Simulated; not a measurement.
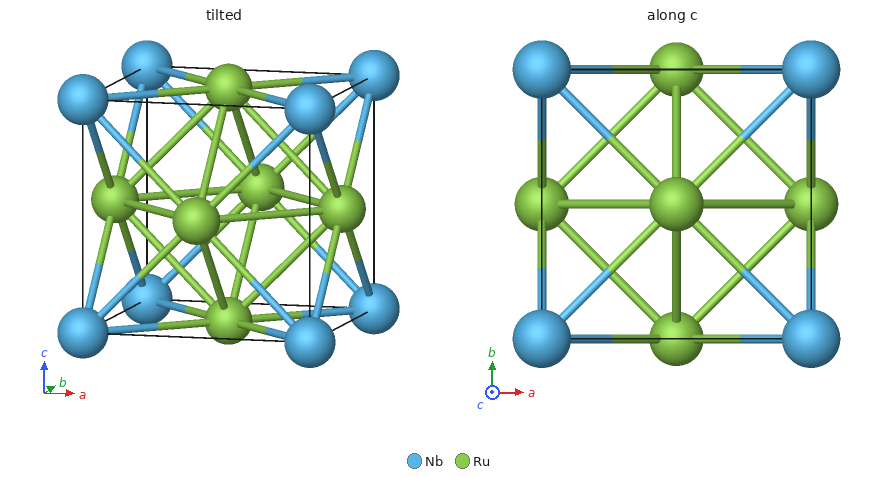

This ball-and-stick model is shown slightly off an axis and along the c axis. Thin lines show the conventional unit cell, with boundary atoms drawn in all their periodic places.

NbRu₃, Cu₃Au (L1₂) type, space group Pm-3m (No. 221), a = 3.894 Å, b = 3.894 Å, c = 3.894 Å, α = 90.00°, β = 90.00°, γ = 90.00°. The initial geometry was a structure as deposited in the Crystallography Open Database. Earlier steps of the study may have refined or changed the cell and positions. A calculation with the program used it as input.

This one geometry was computed with an electronic-structure code (DFT, plane waves, PAW) at four levels of theory: PBE with spin-orbit coupling, PBE, r2SCAN and PBEsol.

Which level gives the highest pressure at this volume, and what does that say about its equilibrium volume?

Highest: PBE with spin-orbit coupling (0.1 GPa) and PBE (0.0 GPa), which points to the largest equilibrium volume. Lowest, with the smallest volume: PBEsol (-9.1 GPa). Levels within 0.5 GPa of each other can't be told apart.

How does the band gap change with the level of theory?

All levels give a metal.

Collect the results in a table.

| level | cutoff (eV) | k-mesh of the run's cell | gap (eV) | pressure (GPa) |
| --- | --- | --- | --- | --- |
| PBE with spin-orbit coupling | 420 | 12×12×12 | metal | 0.1 |
| PBE | 420 | 12×12×12 | metal | 0.0 |
| r2SCAN | 500 | 12×12×12 | metal | -4.8 |
| PBEsol | 420 | 12×12×12 | metal | -9.1 |

Gaps are taken on the k-mesh, the band path or extra points of each run.

Wall times with 4 atoms in the input: PBE single point, 50 s; PBEsol single point, 51 s; r2SCAN single point, 80 s; PBE single point with spin-orbit coupling, 92 s. They ran on one thread of Intel Xeon Platinum 8259CL (Skylake/Cascade Lake). Launch command: `dft run input.yaml --threads 1 --pin off --max-ram 2560MiB --backend cpu --events-out ev --progress --plain --runs-dir out`. Each time covers all that its run computed. The hosts were shared, and the program was a development build.
